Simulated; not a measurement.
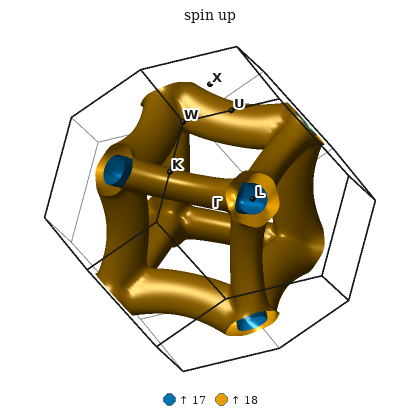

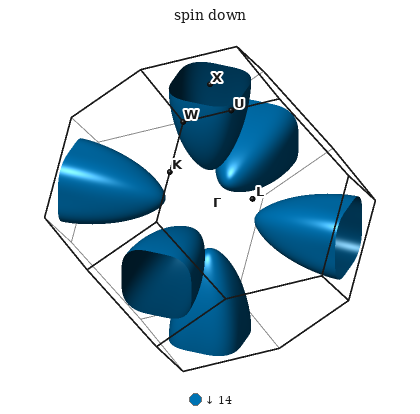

Spin-resolved Fermi surfaces of MnSe (Fm-3m); the net moment is 4.8 μB per cell, and spin up is the majority channel.

The calculation used DFT PBE, scalar-relativistic, plane waves, PAW; levels and slopes on a dense k mesh at the converged density. Collinear spin polarisation. k mesh for the levels: 34×34×34. The geometry was not relaxed.

Q: How do the two spin channels differ at the Fermi level?

A: Spin up has two and spin down one band crossing, with 0.47 and 0.42 states/eV per cell, so (N↑ − N↓)/(N↑ + N↓) = 0.05.

Without a Hubbard term a metal in such a compound can be an artefact; the real solid may be a magnetic insulator. The run ends with a net moment of 4.8 μB a cell, the order reached from its starting moments, not necessarily the lowest. Spin-orbit coupling is left out; with Se it can split, shift or remove sheets. Necks and pockets thinner than about two mesh steps aren't resolved, so separate pockets may in truth be joined.

Time and hardware: the run behind this (2 atoms in its input) took 73 s of wall time on one thread of Arm Neoverse V2, with a peak memory of 1 GiB. The host was shared, so the time is rough. The program was a development build.
